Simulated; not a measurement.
TaAs2: band-structure calculation (part 1 of 2)

TaAs2 (slab, 12 atoms in the cell), computed with DFT PBE, scalar-relativistic, plane waves, PAW, no spin polarisation.

The structure derives from a Materials Project entry. It belongs to a series of runs on one base structure; here: bands of the relaxed slab.

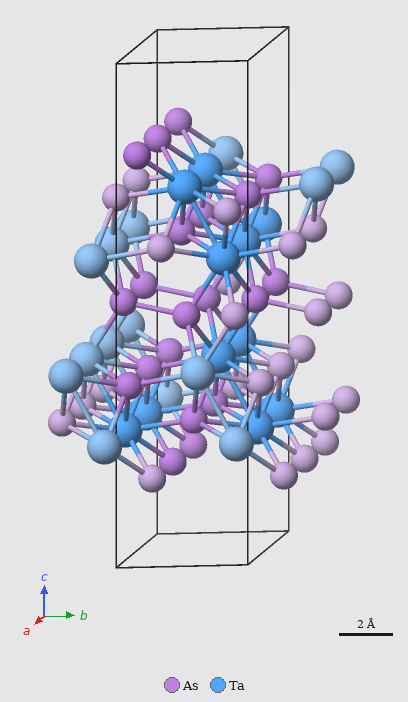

**Figure 1.** The structure as given in the input (ball-and-stick view of the 2 × 1 repeat of the cell, with the vacuum cut short, seen slightly off an axis; neighbours outside the cell are drawn fainter). An atom can appear more than once, as a periodic image.

### Input
```yaml
crystal:
  lattice:
    - [3.4190527086, 0.0, 0.0]
    - [-1.7095263543, 4.717929275, 0.0]
    - [0.0, 0.0, 28.242691451]
  atoms:
    - { symbol: As, position: [0.1481573514, 0.2973681098, 0.280037583] }
    - { symbol: Ta, position: [0.4946543297, 0.989514184, 0.3324370124] }
    - { symbol: As, position: [0.7774948121, 0.5547446035, 0.3508325102] }
    - { symbol: As, position: [0.0510829884, 0.1027176317, 0.405265483] }
    - { symbol: Ta, position: [0.3362548114, 0.6727592645, 0.4267020713] }
    - { symbol: As, position: [0.7471184803, 0.4941680713, 0.4928080584] }
    - { symbol: As, position: [0.4882969794, 0.97666291, 0.5071919373] }
    - { symbol: Ta, position: [0.899160788, 0.7980718449, 0.5732979267] }
    - { symbol: As, position: [0.1843323323, 0.3681129867, 0.5947346504] }
    - { symbol: As, position: [0.4579211471, 0.9160869367, 0.6491673346] }
    - { symbol: Ta, position: [0.7407612119, 0.4813169812, 0.6675630385] }
    - { symbol: As, position: [0.0872578103, 0.1734625604, 0.7199623942] }
basis:
  ecutwfc: 420
kpoints:
  mp_grid: { grid: [11, 8, 1] }
  band_path:
    path: [[0.5, 0, 0], [0, 0, 0], [0, 0.5, 0], [0.5, 0.5, 0], [0, 0, 0]]
    npoints: 12
hamiltonian:
  xc: pbe
scf:
  occupations: { method: gaussian, width: 0.1 }
  n_extra_bands: 30
output:
  forces: true
  eigenvalues: true
  populations: true
  fatbands: true
efield:
  axis: 3
  dipole_correction: true
  ramp_width: 0.04
```

Machine: 4 threads of Arm Neoverse V2, 24 GiB of memory available, shared host.

Run as:
```bash
dft run input.yaml --threads 4 --pin off --max-ram 9216MiB --backend cpu --events-out ev --progress --plain --runs-dir out
```

### Log
```
scf.n_extra_bands = 30 over 86 filled bands (N_el = 172.0): the run solves 116 bands
Engine: dft, aarch64-unknown-linux-gnu
Pseudopotentials: kind: paw
Pseudopotential: As, paw, valence charge 15, recommended cutoff 420 eV (normal), As.paw
Pseudopotential: Ta, paw, valence charge 13, recommended cutoff 420 eV (normal), Ta.paw
Functional definition: PBE
  parameter kappa = 0.804
  parameter beta = 0.06672455060314922
  exchange = pbe_x(kappa = kappa, mu = beta*pi^2/3)
  correlation = pbe_c(beta = beta)
Crystal: 12 atoms, lattice volume = 455.579 Å³
Basis set: ecut = 420 eV, 8965 PW (Γ), exchange–correlation on 48×72×384 points (8 copies of the dense FFT grid, shifted against one another)
Bands: 116, of which v1, the nominal top of the filled ones, is band 86 counted from 1 (85 counted from 0)
Symmetry: 1 space group operations
k-points: 45 of 88 (time reversal used)
Non-local potential: As, projectors of the file, l = 0: 2, l = 1: 2, l = 2: 3, l = 3: 1
Non-local potential: Ta, projectors of the file, l = 0: 3, l = 1: 2, l = 2: 2, l = 3: 1
PAW form: soft (Blöchl's): semilocal exchange-correlation on the pseudo side does not see the compensation charge
PAW one-centre angular grid: As, 590 points (default); XC on 64 Gauss nodes
PAW one-centre angular grid: Ta, 590 points (default); XC on 64 Gauss nodes
Initial density: superposition of atomic densities (neutral atoms: chi_scale 0, normalization atom), corrected by the library's trained network
Initial wavefunctions: pseudopotential atomic-orbital guess
Functional: x = pbe(κ = 0.804, μ = 0.2195149727645171), c = pbe(β = 0.06672455060314922)
SCF iter   1: F=—  HF=-78580.696513 eV  |F-HF|=—  |Δ(HF+E_count)|=         —  Δρ=3.18e-3  dr2=3.30e-2  ethr=1.77e-3  p=-0.000 e·Å  D=-3.28e-8 V/Å  ΔV_dip=0.00 eV  dr2_dipole=2.06e-7  V_vac-E_F(+/−)=4.98/4.98 eV  ⟨swp⟩=7.1  Hψ=23183  notcnv=0  defer=462
efield: sawtooth ramp at fractional position 0.9800 (placed from the atoms, in the widest stretch of the axis that holds none; the zero of the levels goes with the place), width 0.0400; the density the first Hamiltonian is built on has a dipole p = -0.000 e·Å; the dipole correction subtracts the counter field D = -3.28e-8 V/Å, which shifts the + side's vacuum level by +0.00 eV against the − side's; the planar-averaged density in the ramp window peaks in size at 3.6e-6 e/Å³
preconditioner: auto → LDOS  [metal: Δε(μ)=0.014 eV  Ē_g=8.924 eV  σ=0.100 eV  W_gap=0.08  n_scr=98 (ndim 8)  ℏωp=13.5 eV  f_vac=0.475  D(μ)=8.24/eV (n_scr^D=38)  β→1.0]
SCF iter   2: F=—  HF=-78580.712043 eV  |F-HF|=—  |Δ(HF+E_count)|=   1.55e-2  Δρ=9.94e-4  dr2=1.56e-2  ethr=1.92e-5  p=0.000 e·Å  D=5.99e-6 V/Å  ΔV_dip=-0.00 eV  dr2_dipole=2.46e-7  V_vac-E_F(+/−)=5.00/5.00 eV  ⟨swp⟩=3.5  Hψ=11321  notcnv=0  defer=626
SCF iter   3: F=—  HF=-78580.709984 eV  |F-HF|=—  |Δ(HF+E_count)|=   2.06e-3  Δρ=3.84e-4  dr2=2.08e-3  ethr=9.07e-6  p=0.000 e·Å  D=1.38e-6 V/Å  ΔV_dip=-0.00 eV  dr2_dipole=1.04e-10  V_vac-E_F(+/−)=5.00/5.00 eV  ⟨swp⟩=2.1  Hψ=7044  notcnv=0  defer=626
SCF iter   4: F=—  HF=-78580.709755 eV  |F-HF|=—  |Δ(HF+E_count)|=   2.28e-4  Δρ=1.24e-4  dr2=4.52e-4  ethr=1.21e-6  p=0.000 e·Å  D=4.16e-7 V/Å  ΔV_dip=-0.00 eV  dr2_dipole=6.74e-8  V_vac-E_F(+/−)=4.99/4.99 eV  ⟨swp⟩=2.6  Hψ=8435  notcnv=0  defer=626
SCF iter   5: F=—  HF=-78580.709745 eV  |F-HF|=—  |Δ(HF+E_count)|=   1.04e-5  Δρ=6.20e-5  dr2=1.62e-4  ethr=2.63e-7  p=0.000 e·Å  D=6.66e-7 V/Å  ΔV_dip=-0.00 eV  dr2_dipole=2.27e-9  V_vac-E_F(+/−)=4.99/4.99 eV  ⟨swp⟩=2.1  Hψ=5552  notcnv=0  defer=626
SCF iter   6: F=—  HF=-78580.709736 eV  |F-HF|=—  |Δ(HF+E_count)|=   8.78e-6  Δρ=1.63e-5  dr2=1.30e-5  ethr=9.41e-8  p=0.000 e·Å  D=1.94e-9 V/Å  ΔV_dip=-0.00 eV  dr2_dipole=4.37e-10  V_vac-E_F(+/−)=4.99/4.99 eV  ⟨swp⟩=2.0  Hψ=4909  notcnv=0  defer=626
SCF iter   7: F=—  HF=-78580.709951 eV  |F-HF|=—  |Δ(HF+E_count)|=   2.15e-4  Δρ=7.46e-6  dr2=6.51e-7  ethr=7.54e-9  p=-0.000 e·Å  D=-8.46e-8 V/Å  ΔV_dip=0.00 eV  dr2_dipole=1.72e-10  V_vac-E_F(+/−)=4.98/4.98 eV  ⟨swp⟩=2.0  Hψ=5600  notcnv=0  defer=623
SCF iter   8: F=—  HF=-78580.709952 eV  |F-HF|=—  |Δ(HF+E_count)|=   3.39e-7  Δρ=3.02e-6  dr2=1.06e-7  ethr=3.78e-10  p=-0.000 e·Å  D=-1.06e-8 V/Å  ΔV_dip=0.00 eV  dr2_dipole=2.16e-11  V_vac-E_F(+/−)=4.98/4.98 eV  ⟨swp⟩=2.4  Hψ=7122  notcnv=0  defer=623
SCF iter   9: F=-78580.709952 eV  HF=-78580.709952 eV  |F-HF|=6.43e-9  |Δ(HF+E_count)|=   8.94e-8  Δρ=9.07e-7  dr2=8.44e-9  ethr=5.81e-11  p=-0.000 e·Å  D=-3.15e-8 V/Å  ΔV_dip=0.00 eV  dr2_dipole=8.06e-12  V_vac-E_F(+/−)=4.98/4.98 eV  ⟨swp⟩=15.9  Hψ=27935  notcnv=0
SCF 1 converged in 9 iterations: F = -78580.709952 eV  dr2 = 8.44e-9
  greatest PAW one-centre occupation: 0.999 electrons in one spin orbital (limit 2), on the As atom at site 5 (counted from 0), in its partial waves of l = 2
```

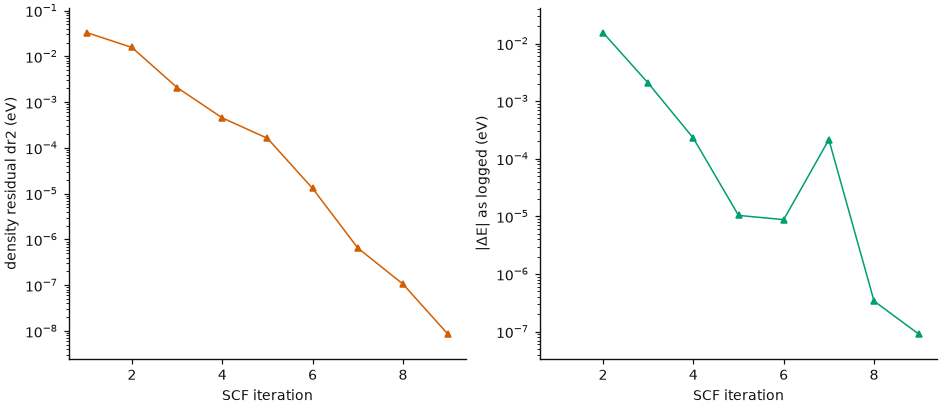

**Figure 2.** Convergence of the self-consistent field: density residual dr2 and size of the energy change against the SCF iteration. The residual falls at every step.

```
NSCF: frozen V_eff on 49 k-points
efield: sawtooth ramp at fractional position 0.9800 (kept from the solve that this one continues, or follows in the run), width 0.0400; the density the first Hamiltonian is built on has a dipole p = -0.000 e·Å; the dipole correction subtracts the counter field D = -3.15e-8 V/Å, which shifts the + side's vacuum level by +0.00 eV against the − side's; the planar-averaged density in the ramp window peaks in size at 3.4e-6 e/Å³
SCF converged after 9 iterations
Free energy (F): -78580.709952 eV
Harris-Foulkes:  -78580.709952 eV  (|F-HF|=6.43e-9)
Internal energy: -78580.668608 eV  (E = F + TS)
E sigma→0 (E₀):  -78580.689280 eV
Entropy (-TS):   -0.041344 eV (-3.445 meV/atom)
Fermi energy:    4.580340 eV
Dipole field:    D = 0.000002 V/Å  (p = 0.000006 e·Å, saw-weighted, corrected)
Work function:   Φ+ = 4.9835 eV   Φ− = 4.9835 eV
Levels:          The Fermi level and band energies are counted from a zero that moves with the ramp; work functions are not
--- Per-component energies (eV) ---
  E_band       = -3725.773015
  E_kinetic    = 2285.933231
  E_local      = -226832.524734  (includes V_loc(G=0)·N_el)
  E_nonlocal   = -5305.822613
  E_hartree    = 113088.411898
  E_xc         = -1507.356591
  E_vxc        = -1450.317487  (∫ρ·V_xc dr)
  E_paw        = -48270.145482  (= ΣΔE_a)
  E_vpaw       = 1400.133355  (= ΣTr[D̂ρ^β])
  E_aug_tail   = 0.000690  (compensation charges beyond the density's cutoff)
  E_efield     = 0.000000  (sawtooth field / dipole correction)
  E_vefield    = -0.000000  (∫n·V_field dr)
  E_ewald      = 87960.834993
  E_smearing   = -0.041344  (= −TS)
  E_closure    = 0.000000  (closes the sum)
  Σ components = -78580.709952   (vs F -78580.709952, Δ=0.00e0)
--- Forces (eV/Å), atoms counted from 1 ---
  atom   1  As    -0.00065659     0.00152484     0.00295927
  atom   2  Ta    -0.00037452    -0.00246971    -0.00115882
  atom   3  As     0.00111271    -0.00072564     0.00113688
  atom   4  As    -0.00008180     0.00296616     0.00103115
  atom   5  Ta    -0.00018911     0.00081272    -0.00100253
  atom   6  As     0.00008419     0.00093734     0.00039197
  atom   7  As    -0.00008305    -0.00093529    -0.00039331
  atom   8  Ta     0.00018803    -0.00083345     0.00099921
  atom   9  As     0.00008195    -0.00294273    -0.00105090
  atom  10  As    -0.00111658     0.00070842    -0.00111338
  atom  11  Ta     0.00037692     0.00248320     0.00115715
  atom  12  As     0.00065806    -0.00152578    -0.00295819
  max |Σ_I F_I| component: 1.49e-6 eV/Å
--- Band table (eV; the first three rows and the last of 45) ---
  k-point 0: bands = ["-63.6771", "-63.6771", "-63.5413", "-63.5412", "-31.1292", "-31.1153", "-31.1153", "-31.1119", "-31.1118", "-31.0841", "-31.0837", "-31.0813", "-31.0813", "-31.0716", "-31.0700", "-31.0696", "-31.0628", "-31.0594", "-31.0312", "-31.0047", "-30.9851", "-30.9820", "-30.9740", "-30.9612", "-30.8474", "-30.8469", "-30.8431", "-30.8430", "-30.8296", "-30.8296", "-30.8127", "-30.8126", "-30.8079", "-30.8074", "-30.6620", "-30.6620", "-30.6447", "-30.6447", "-30.5778", "-30.5778", "-30.5538", "-30.5538", "-30.5193", "-30.5193", "-30.2874", "-30.2870", "-30.1628", "-30.1584", "-30.0933", "-30.0815", "-30.0542", "-30.0540", "-29.9893", "-29.9849", "-29.9335", "-29.9206", "-9.3130", "-8.7699", "-8.3049", "-6.6315", "-6.3152", "-4.8682", "-4.8547", "-4.1902", "-1.3863", "-0.8395", "-0.6594", "-0.4229", "0.5425", "1.3373", "1.3899", "1.8161", "2.0784", "2.2844", "2.4006", "2.5344", "2.6842", "2.7776", "2.8679", "3.2924", "3.3063", "3.5704", "3.5790", "3.7943", "4.6314", "4.7076", "4.7593", "5.6403", "5.7204", "6.3349", "6.3603", "6.4294", "6.4998", "6.6041", "7.0405", "7.2964", "7.5843", "7.7156", "8.1913", "8.3463", "8.4491", "8.7579", "8.9489", "9.0627", "9.3059", "9.3978", "9.7482", "9.8092", "9.8259", "9.9393", "10.0385", "10.1363", "10.4347", "10.6017", "11.0442", "11.1054"]
```

Cost: the PBE single point behind this (12 atoms in its input) needed 3.6 min of wall time on 4 threads of Arm Neoverse V2. The machine was shared, and the program was a development build.
